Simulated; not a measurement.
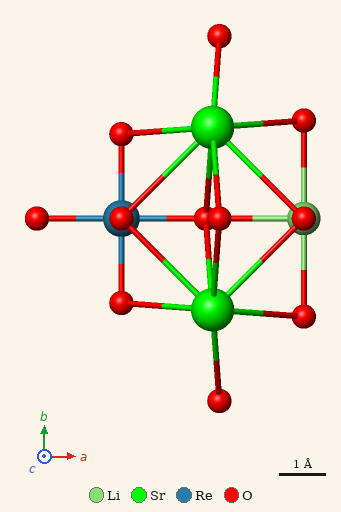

Crystalline Sr₂LiReO₆ (set up in Fm-3m) (coarse preliminary run), before the relaxation. Style: ball-and-stick. Shown: the atoms within 4.2 Å of the atom that moves most (axes of the conventional cell (4 times the calculation's cell)), along the c axis. Lengths and directions refer to the drawn axes.

Case: Na replaced by Li, relaxed.

Theory: DFT PBE+D3(BJ), scalar-relativistic, plane waves, PAW.

The input:
```yaml
crystal:
  lattice:
    - [0.0, 3.9837162265, 3.9837162265]
    - [3.9837162265, 0.0, 3.9837162265]
    - [3.9837162265, 3.9837162265, 0.0]
  atoms:
    - { symbol: Li, position: [0.5, 0.5, 0.5] }
    - { symbol: Sr, position: [0.25, 0.25, 0.25] }
    - { symbol: Sr, position: [0.75, 0.75, 0.75] }
    - { symbol: Re, position: [0.0, 0.0, 0.0] }
    - { symbol: O, position: [0.7685916535, 0.2314083465, 0.2314083465] }
    - { symbol: O, position: [0.2314083465, 0.7685916535, 0.7685916535] }
    - { symbol: O, position: [0.2314083465, 0.7685916535, 0.2314083465] }
    - { symbol: O, position: [0.7685916535, 0.2314083465, 0.7685916535] }
    - { symbol: O, position: [0.2314083465, 0.2314083465, 0.7685916535] }
    - { symbol: O, position: [0.7685916535, 0.7685916535, 0.2314083465] }
basis:
  ecutwfc: 420
kpoints:
  mp_grid: { grid: [4, 4, 4] }
hamiltonian:
  xc: pbe
  dispersion: d3bj
scf:
  occupations: { method: gaussian, width: 0.1 }
output:
  forces: true
  stress: true
  eigenvalues: true
relax:
  adjacent_minimum: "off"
  f_tol: 0.0325
  max_steps: 70
  cell: { stress_tol: 0.24 }
```

Command:
```bash
dft run input.yaml --threads 2 --pin off --max-ram 5120MiB --backend cpu --events-out ev --progress --plain --runs-dir out
```

### What does the optimiser find from here?

The largest moves relative to the cell, 0.064 Å, are those of O5, O6, O7, O8, O9 and O10. O5 goes along +a. Sr and Re and Li stay in place. The drawn cell changes as follows: a = b = c 7.967 → 7.852 Å (−1.5 %); the volume changes by −4.3 %. Near-neighbour distances that change, for instance: Li1–O10 2.140 → 2.045 Å, Sr2–Re4 3.450 → 3.400 Å, Sr2–O10 2.821 → 2.777 Å, Re4–O10 1.844 → 1.881 Å. Among the angles between lasting bonds that change: Sr2–O5–Sr2 174.0° → 176.6°. The space group stays Fm-3m (No. 225). After 3 accepted moves (5 points after the start) the energy has fallen by 0.311 eV per cell of the calculation. The largest force component goes from 1.9 to 0.0013 eV/Å. The pressure goes from 2.85 to −0.02 GPa. The SCF was repeated twice at an unchanged geometry on a basis and grid sized afresh for the cell, which shifted the energy by 15.1 meV per cell of the calculation at most. Cost: 8 s on 2 threads of INTEL(R) XEON(R) PLATINUM 8581C CPU @ 2.10GHz (Emerald Rapids), with other jobs on the host, peak memory 0.52 GiB.

The end point in the same view:

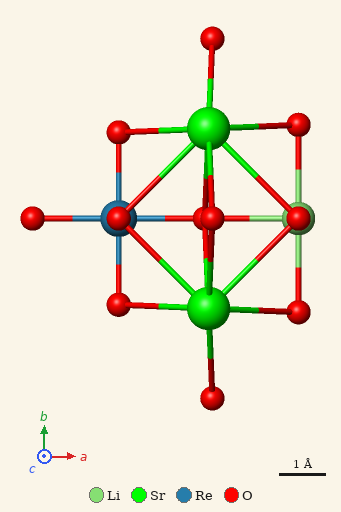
